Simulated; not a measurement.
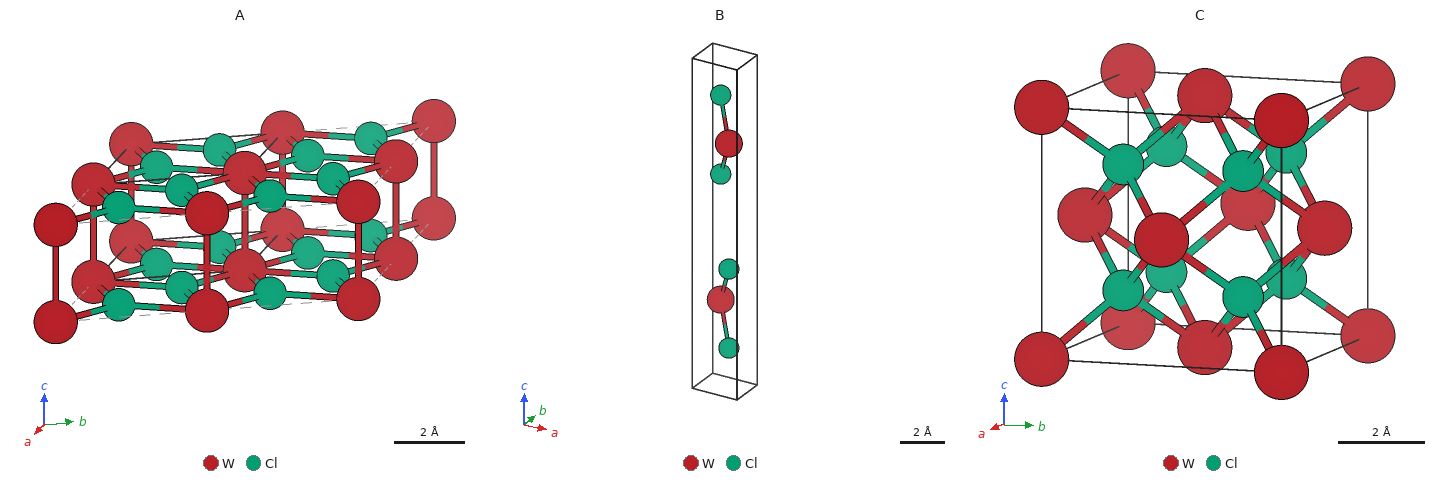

Three structures of WCl2, each relaxed to rest (conventional cells in solid outline, small ones repeated, each panel with its own scale). Method: DFT PBE, scalar-relativistic, plane waves, PAW, without spin polarisation.

### Name the structure in each panel.

A: 3 atoms a cell on a primitive hexagonal lattice, P6/mmm; B: 2H molybdenite (MoS₂) type, P6_3/mmc; C: fluorite (CaF₂ type), Fm-3m.

### Which of these is lowest in energy, and how far above it do the others lie?

B, then C (+383 meV/atom) and A (+580 meV/atom), energies at zero smearing.

### Collect the results in a table.

| panel | structure | E − E(lowest) (meV/atom) | volume (Å³/atom) | gap (eV) |
| --- | --- | --- | --- | --- |
| B | P6_3/mmc | 0 | 20.9 | metal |
| C | Fm-3m | 383 | 17.4 | 0.68 |
| A | P6/mmm | 580 | 17.5 | metal |

Some of these may be structure types tried for this composition rather than known phases, and the most stable form need not be among them. Gaps are taken on the k-mesh, the band path or extra points of each run.

Run times: 3 timed runs behind this (PBE cell relaxation; inputs of 3 to 6 atoms) took 5.3 s to 1.8 min of wall time each, on one thread of various Arm Neoverse and Intel Xeon processors. The hosts were shared, so the times are rough. The program was a development build.
